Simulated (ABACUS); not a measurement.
# Electronic-structure run, with input and output: NaI (part 1 of 2)

The run: band-structure run of NaI (Fm-3m, 2 atoms in the cell). Method and program: Kohn-Sham DFT of a periodic cell, r2SCAN, SG15 ONCV 1.2 PBE, no spin polarisation (ABACUS 3.10.1).

The structure derives from an entry of the Crystallography Open Database.

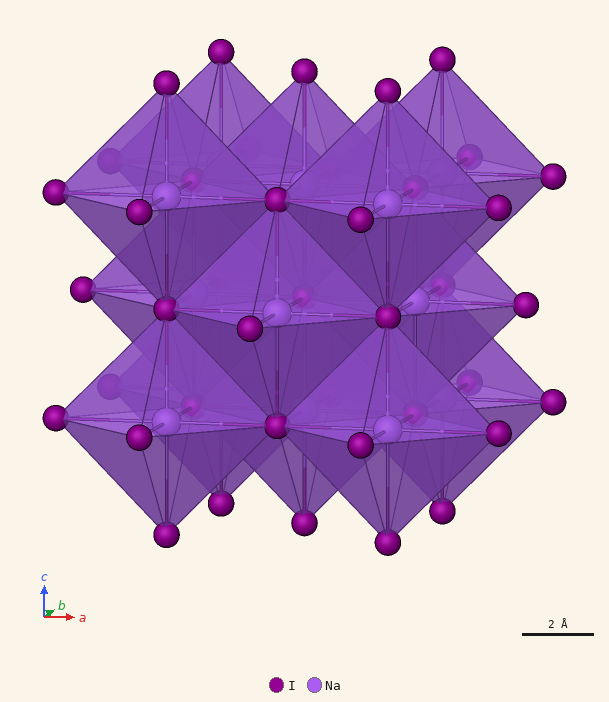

Fig. 1: The structure as given in the input (polyhedral view of the cell 4 times as large as that of the calculation, set on its symmetry axes, seen slightly off an axis; polyhedra are completed across the faces of the cell).

**Input**
```
INPUT_PARAMETERS
suffix              NaI
calculation         scf
basis_type          pw
pseudo_dir          ./
symmetry            1
dft_functional      MGGA_X_R2SCAN+MGGA_C_R2SCAN
ecutwfc             103
pseudo_rcut         10
nspin               1
nbands              23
ks_solver           dav
smearing_method     fd
smearing_sigma      0.00367493
scf_thr             1e-08
scf_nmax            100
mixing_type         broyden
mixing_beta         0.7
cal_force           1
cal_stress          1
mixing_tau          1
out_chg             1
kpar                4
```

**File STRU**
```
ATOMIC_SPECIES
I 126.9045 I_ONCV_PBE-1.2.upf
Na 22.9898 Na_ONCV_PBE-1.2.upf

LATTICE_CONSTANT
1.8897261246

LATTICE_VECTORS
0.0000000000 3.2364000000 3.2364000000
3.2364000000 0.0000000000 3.2364000000
3.2364000000 3.2364000000 0.0000000000

ATOMIC_POSITIONS
Direct

I
0.0
1
0.5000000000 0.5000000000 0.5000000000 1 1 1

Na
0.0
1
0.0000000000 0.0000000000 0.0000000000 1 1 1
```

**File KPT**
```
K_POINTS
0
Gamma
4 4 4 0 0 0
```

Run on 4 threads of Intel Xeon (Granite Rapids), 16 GiB of memory available, shared host.

Command:
```bash
OMP_NUM_THREADS=1 mpirun -np 4 abacus > log
```

**Output**
```
ABACUS v3.10.1

               Atomic-orbital Based Ab-initio Computation at UStc

 ------------------------------------------------------------------------------------

 READING GENERAL INFORMATION
                           global_out_dir = OUT.NaI/
                           global_in_card = INPUT
                               pseudo_dir = ./
                              orbital_dir =
                                    DSIZE = 4
                                    GSIZE = 1

 READING UNITCELL INFORMATION
                                    ntype = 2
                  lattice constant (Bohr) = 1.88973
              lattice constant (Angstrom) = 1

 READING ATOM TYPE 1
                               atom label = I
                      L=0, number of zeta = 1
                      L=1, number of zeta = 1
                      L=2, number of zeta = 1
             number of atom for this type = 1

 READING ATOM TYPE 2
                               atom label = Na
                      L=0, number of zeta = 1
                      L=1, number of zeta = 1
                      L=2, number of zeta = 1
             number of atom for this type = 1

                        TOTAL ATOM NUMBER = 2
DIRECT COORDINATES
    atom                   x                   y                   z     mag                  vx                  vy                  vz
taud_I1            0.5000000000        0.5000000000        0.5000000000  0.0000        0.0000000000        0.0000000000        0.0000000000
taud_Na1            0.0000000000        0.0000000000        0.0000000000  0.0000        0.0000000000        0.0000000000        0.0000000000

                          Volume (Bohr^3) = 457.523
                             Volume (A^3) = 67.7979

 Lattice vectors: (Cartesian coordinate: in unit of a_0)
                   +0             +3.2364             +3.2364
              +3.2364                  +0             +3.2364
              +3.2364             +3.2364                  +0
 Reciprocal vectors: (Cartesian coordinate: in unit of 2 pi/a_0)
            -0.154493           +0.154493           +0.154493
            +0.154493           -0.154493           +0.154493
            +0.154493           +0.154493           -0.154493
 The esolver type has been set to : ksdft_pw

                PAO radial cut off (Bohr) = 10

 Read in pseudopotential file is I_ONCV_PBE-1.2.upf
                     pseudopotential type = NC
          exchange-correlation functional = PBE
                 nonlocal core correction = 0
                        valence electrons = 17
                                     lmax = 2
                           number of zeta = 0
                     number of projectors = 6
                           L of projector = 0
                           L of projector = 0
                           L of projector = 1
                           L of projector = 1
                           L of projector = 2
                           L of projector = 2
 XC functional updated to : MGGA_X_R2SCAN+MGGA_C_R2SCAN
          exchange-correlation functional = MGGA_X_R2SCAN+MGGA_C_R2SCAN
                PAO radial cut off (Bohr) = 10

 Read in pseudopotential file is Na_ONCV_PBE-1.2.upf
                     pseudopotential type = NC
          exchange-correlation functional = PBE
                 nonlocal core correction = 0
                        valence electrons = 9
                                     lmax = 1
                           number of zeta = 0
                     number of projectors = 4
                           L of projector = 0
                           L of projector = 0
                           L of projector = 1
                           L of projector = 1
 XC functional updated to : MGGA_X_R2SCAN+MGGA_C_R2SCAN
          exchange-correlation functional = MGGA_X_R2SCAN+MGGA_C_R2SCAN
     initial pseudo atomic orbital number = 0

 SETUP THE ELECTRONS NUMBER
             electron number of element I = 17
       total electron number of element I = 17
            electron number of element Na = 9
      total electron number of element Na = 9
            AUTOSET number of electrons:  = 26
                           occupied bands = 13
                                   NBANDS = 23
                                   NLOCAL = 18

%%%%%%%%%%%%%%%%%%%%%%%%%%%%%%%%%%%%%%%%%%%%%%%%%%%%%%%%%%%%%%%%%%%%%%%%%%%%%%%%%%%%%%%%%%%%%%%%%%%%%%%%%%
 Warning: the number of valence electrons in pseudopotential > 7 for I: [Kr] 4d10 5s2 5p5
 Warning: the number of valence electrons in pseudopotential > 1 for Na: [Ne] 3s1
 Pseudopotentials with additional electrons can yield (more) accurate outcomes, but may be less efficient.
 If you're confident that your chosen pseudopotential is appropriate, you can safely ignore this warning.
%%%%%%%%%%%%%%%%%%%%%%%%%%%%%%%%%%%%%%%%%%%%%%%%%%%%%%%%%%%%%%%%%%%%%%%%%%%%%%%%%%%%%%%%%%%%%%%%%%%%%%%%%%

 SETUP THE PLANE WAVE BASIS
 energy cutoff for charge/potential (unit:Ry) = 412
            fft grid for charge/potential = [ 60, 60, 60 ]
                        fft grid division = [ 1, 1, 1 ]
        big fft grid for charge/potential = [ 60, 60, 60 ]
                                     nbxx = 216000
                                     nrxx = 216000

 SETUP PLANE WAVES FOR CHARGE/POTENTIAL
                    number of plane waves = 64623
                         number of sticks = 2107

 PARALLEL PW FOR CHARGE/POTENTIAL
     PROC   COLUMNS(POT)             PW
        1           2107          64623
 --------------- sum -------------------
        1           2107          64623
                            number of |g| = 523
                                  max |g| = 37.234
                                  min |g| = 0

----------- Double Check Mixing Parameters Begin ------------
mixing_type: broyden
mixing_beta: 0.7
mixing_gg0: 1
mixing_gg0_min: 0.1
mixing_ndim: 8
----------- Double Check Mixing Parameters End ------------

 LATTICE VECTORS: (CARTESIAN COORDINATE: IN UNIT OF A0)
                   +0             +3.2364             +3.2364
              +3.2364                  +0             +3.2364
              +3.2364             +3.2364                  +0
                       right hand lattice = 1
                                   NORM_A = 4.57696
                                   NORM_B = 4.57696
                                   NORM_C = 4.57696
                           ALPHA (DEGREE) = 60
                           BETA  (DEGREE) = 60
                           GAMMA (DEGREE) = 60

 The lattice vectors have been changed (STRU_SIMPLE.cif)

(for optimal symmetric configuration:)
                             BRAVAIS TYPE = 3
                     BRAVAIS LATTICE NAME = 03. Cubic F (face-centered)
                                    ibrav = 3
                                    IBRAV = 3
                                  BRAVAIS = FACE CENTERED CUBIC
                       LATTICE CONSTANT A = 6.4728
Original cell was already a primitive cell.
                        ROTATION MATRICES = 48
              PURE POINT GROUP OPERATIONS = 48
                   SPACE GROUP OPERATIONS = 48
                              POINT GROUP = O_h
               POINT GROUP IN SPACE GROUP = O_h

 SETUP K-POINTS
                                    nspin = 1
                   Input type of k points = Monkhorst-Pack(Gamma)
                                   nkstot = 64
                       right hand lattice = 1
(for reciprocal lattice: )
                             BRAVAIS TYPE = 2
                     BRAVAIS LATTICE NAME = 02. Cubic I (body-centered)
                                    ibrav = 2
                       right hand lattice = 1
(for k-lattice: )
                             BRAVAIS TYPE = 2
                     BRAVAIS LATTICE NAME = 02. Cubic I (body-centered)
                                    ibrav = 2
                       right hand lattice = 1
                        ROTATION MATRICES = 48
                               nkstot_ibz = 8
K-POINTS REDUCTION ACCORDING TO SYMMETRY
     IBZ    DIRECT_X    DIRECT_Y    DIRECT_Z  WEIGHT  ibz2bz
       1  0.00000000  0.00000000  0.00000000  0.0156       0
       2  0.25000000  0.25000000  0.25000000  0.1250       1
       3  0.50000000  0.50000000  0.50000000  0.0625       2
       4  0.25000000  0.25000000  0.00000000  0.0938       5
       5  0.50000000  0.50000000  0.25000000  0.3750       6
       6  0.50000000  0.25000000  0.25000000  0.1875       7
       7  0.50000000  0.50000000  0.00000000  0.0469      10
       8  0.50000000  0.25000000 -0.25000000  0.0938      27

                               nkstot now = 8
[... K-POINTS DIRECT COORDINATES: 8 rows ...]

           k-point number in this process = 2
       minimum distributed K point number = 2
[... stars of the k points ...]

[... K-POINTS CARTESIAN COORDINATES: 2 rows ...]

[... K-POINTS DIRECT COORDINATES: 2 rows ...]

 SETUP PLANE WAVES FOR WAVE FUNCTIONS
     energy cutoff for wavefunc (unit:Ry) = 103
              fft grid for wave functions = [ 60, 60, 60 ]
                    number of plane waves = 8609
                         number of sticks = 559

 PARALLEL PW FOR WAVE FUNCTIONS
     PROC   COLUMNS(POT)             PW
        1            559           8609
 --------------- sum -------------------
        1            559           8609

 SETUP NONLOCAL PSEUDOPOTENTIALS IN PLANE WAVE BASIS
 I non-local projectors:
 projector 1 L=0
 projector 2 L=0
 projector 3 L=1
 projector 4 L=1
 projector 5 L=2
 projector 6 L=2
 Na non-local projectors:
 projector 1 L=0
 projector 2 L=0
 projector 3 L=1
 projector 4 L=1
      TOTAL NUMBER OF NONLOCAL PROJECTORS = 26

 Init Non-Local PseudoPotential table :
 Init Non-Local-Pseudopotential done.

                                     npwx = 8057

 -------------------------------------------
 SELF-CONSISTENT
 -------------------------------------------
                                 init_chg = atomic

 PW ALGORITHM --------------- ION=   1  ELEC=   1--------------------------------

 Notice: Threshold on eigenvalues was too large.
 hsover_error=0.26 > DRHO=0.0832269
 Origin diag ethr = 0.01
 New diag ethr = 0.000320103

 Density error is 0.083576049938
                          Error Threshold = 0.00032010344255
----------------------------------------------------------
     Energy           Rydberg                 eV
```
